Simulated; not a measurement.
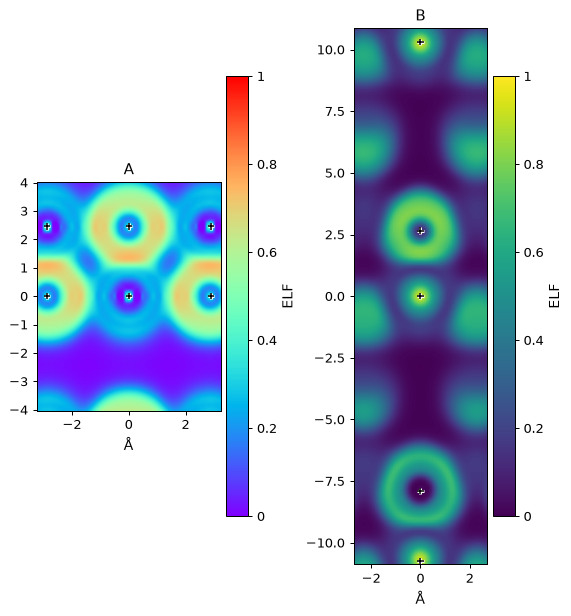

The ELF of 2 systems, each on a plane through atoms (crosses mark nuclei in the plane).

The calculation used an electronic-structure code, DFT, PBE, plane waves, PAW.

System 1: Cd₂TeSe, the (100) plane of the conventional cell. Space group R3m; a cell that goes back to a database of computed crystals (as listed there, or changed since), not necessarily the ambient phase; started from the database structure prototype, which need not be the ambient phase; changed on purpose from its base cell (epitaxial xy strain +5.2%).

```
CELL_PARAMETERS angstrom
4.72374 0.00000 0.00000
-2.36187 4.09088 0.00000
0.00000 0.00000 21.05888
ATOMIC_POSITIONS crystal
Cd 0.00000 0.00000 0.00214
Cd 0.66667 0.33333 0.33548
Cd 0.33333 0.66667 0.66881
Cd 0.33333 0.66667 0.15889
Cd 0.00000 0.00000 0.49222
Cd 0.66667 0.33333 0.82556
Te 0.33333 0.66667 0.29377
Te 0.00000 0.00000 0.62710
Te 0.66667 0.33333 0.96043
Se 0.00000 0.00000 0.12854
Se 0.66667 0.33333 0.46187
Se 0.33333 0.66667 0.79520
```

System 2: GaAs, the (110) plane of the conventional cell. Space group P6₃/mmc; started from the h-MgO (five-fold) prototype, which need not be the ambient phase; computed pressure about 2 GPa in this cell.

```xyz
4
Lattice="4.2498 0.0000 0.0000 -2.1249 3.6804 0.0000 0.0000 0.0000 5.7732" Properties=species:S:1:pos:R:3 pbc="T T T"
Ga    0.0000    2.4536    1.4433
Ga    2.1249    1.2268    4.3299
As    2.1249    1.2268    1.4433
As    0.0000    2.4536    4.3299
```

Which map belongs to which system?

Answer. Panel A is system 2, GaAs: the plane holds Ga and As. Ga–As (2.45 Å): the ELF peaks at about 0.75 between the atoms. Panel B is system 1, Cd₂TeSe: the plane holds Cd, Te and Se. Cd–Se (2.66 Å): the ELF is about 0.40 at the midpoint and 0.15 at its lowest between the atoms.

Wall-clock times with 4 atoms in the input: PBE single point, 1.9 s on 4 threads of AMD EPYC 9R45 (Zen 5); PBE band structure, 19 s on 2 threads of Intel Xeon at 2.5 GHz (Skylake/Cascade Lake). Launch command of the longer: `dft run input.yaml --threads 2 --pin off --max-ram 2211MiB --backend cpu --events-out ev --progress --plain --runs-dir out`. This isn't a like-for-like benchmark. The hosts were shared, so the times are rough. The program was a development build.
